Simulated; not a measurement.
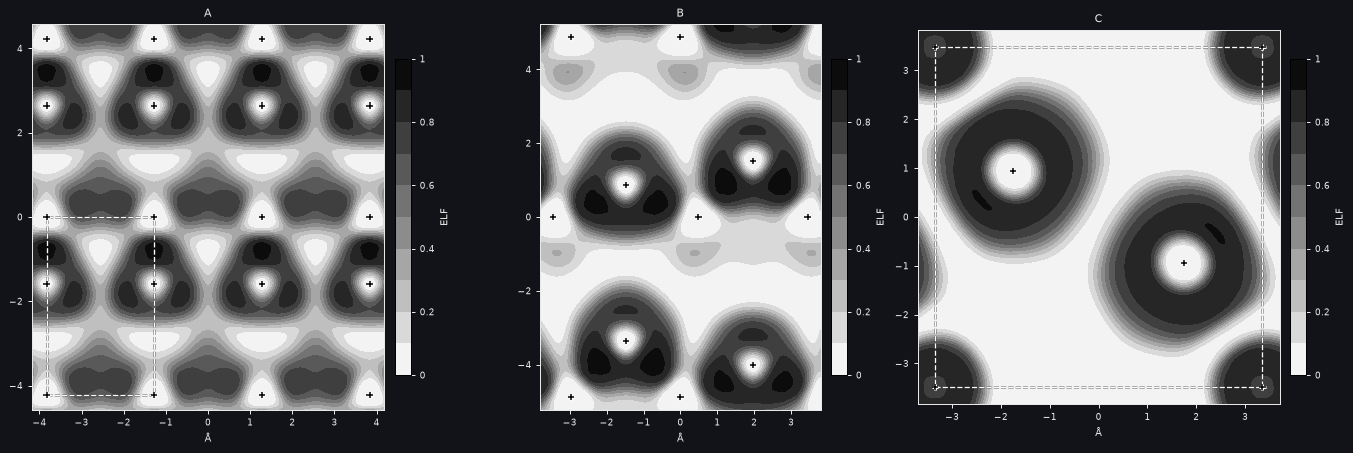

The ELF of 3 systems, each on a plane through atoms (crosses mark nuclei in the plane).

Level of theory: DFT PBE, scalar-relativistic, plane waves, PAW.

System 1: CaBr2, the (001) plane of the conventional cell. Space group Pnnm.

System 2: BN, the (010) plane of the conventional cell. Space group P6₃mc; a structure from a database of computed crystals, not necessarily the ambient phase.

```yaml
crystal:
  lattice:
    - [2.55458, 0.00000, 0.00000]
    - [-1.27729, 2.21233, 0.00000]
    - [0.00000, 0.00000, 4.22451]
  atoms:
    - { symbol: B, position: [0.66667, 0.33333, 0.99981] }
    - { symbol: B, position: [0.33333, 0.66667, 0.49981] }
    - { symbol: N, position: [0.66667, 0.33333, 0.62519] }
    - { symbol: N, position: [0.33333, 0.66667, 0.12519] }
```

System 3: Be8S7 (cell charge +2, with a compensating background) (cell with a defect), the (101̄) plane of the calculation cell. 

```xyz
15
Lattice="0.0000 4.8758 -4.8758 4.8758 4.8758 0.0000 4.8758 0.0000 -4.8758" Properties=species:S:1:pos:R:3 pbc="T T T"
Be    7.3138    7.3138   -9.1659
Be    4.8758    4.8758   -9.7051
Be    7.1153    4.7299   -7.3427
Be    5.0218    2.6364   -7.3427
Be    4.7299    7.1153   -7.3427
Be    2.6364    5.0218   -7.3427
Be    4.8758    4.8758   -4.7411
Be    7.3138    7.3138   -5.2156
S     2.4379    2.4379   -1.4420
S     1.2220    3.6538   -3.9895
S     3.7542    5.9974   -3.3361
S     3.6538    1.2220   -3.9895
S     5.9974    3.7542   -3.3361
S     3.7575    3.7575   -6.1274
S     5.9942    5.9942   -6.1274
```

Question: Match each panel to its system.

Answer: Panel A is system 2, BN: the plane holds B and N. B–N (1.58 Å): the ELF peaks at about 0.95 between the atoms; a polar covalent bond. Panel B is system 3, Be8S7: the plane holds Be and S. Panel C is system 1, CaBr2: the plane holds Ca and Br. Ca–Br (3.01 Å): the ELF is about 0.35 at the midpoint (a largely ionic contact).

Wall-clock times: PBE single point (6 atoms), 8 s on 2 threads of Arm Neoverse V2; PBE cell relaxation (4 atoms), 8.1 s on one thread of Arm Neoverse V2; PBE relaxation (15 atoms), 38 s on 4 threads of Arm Neoverse V1. Launch command of the longest: `dft run input.yaml --threads 4 --pin off --max-ram 9216MiB --backend cpu --events-out ev --progress --plain --runs-dir out`. Each time covers all that its run computed. The hosts were shared, and the program was a development build.
